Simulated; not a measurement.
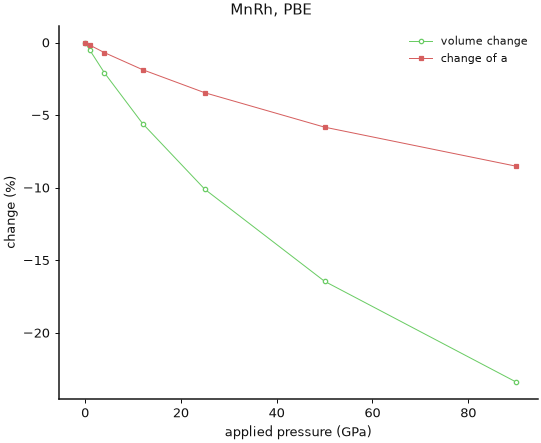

Plotted: volume change and change of a against applied pressure for MnRh, space group Pm-3m (No. 221).

Cell as given: a = 3.033 Å, b = 3.033 Å, c = 3.031 Å, α = 90.00°, β = 90.00°, γ = 90.00°; 2 atoms.

How it was computed, with an electronic-structure code: volume, enthalpy and cell of a crystal along a series of hydrostatic pressures at zero temperature, keeping its symmetry; changes are against the given cell; the k mesh follows the cell and the gap; plane waves with PAW datasets, Γ-centred k mesh. Level: PBE, collinear spin. The state reached is ferromagnetic.

```tsv
setting	value
wave cutoff	420 eV
occupations	Gaussian
k mesh at zero pressure	16×16×12
smearing width at zero pressure	0.1 eV
```

The change of b equals the change of a.

The point at applied pressure −1 GPa is left out of the plot. What does the calculation give there?

| applied pressure (GPa) | volume change (%) | change of a (%) |
| --- | --- | --- |
| −1 | 0.55 | 0.18 |

Limits of the calculation: far from the equilibrium volume.

Run times: 8 timed runs behind this (inputs of 2 atoms) needed 27 s to 2.6 min of wall time each (median 44 s), on one thread of Intel Xeon 6975P-C (Granite Rapids), where recorded. Among them: PBE cell relaxation, 2.6 min. Some hosts were shared, so the times are rough. The program was a development build.
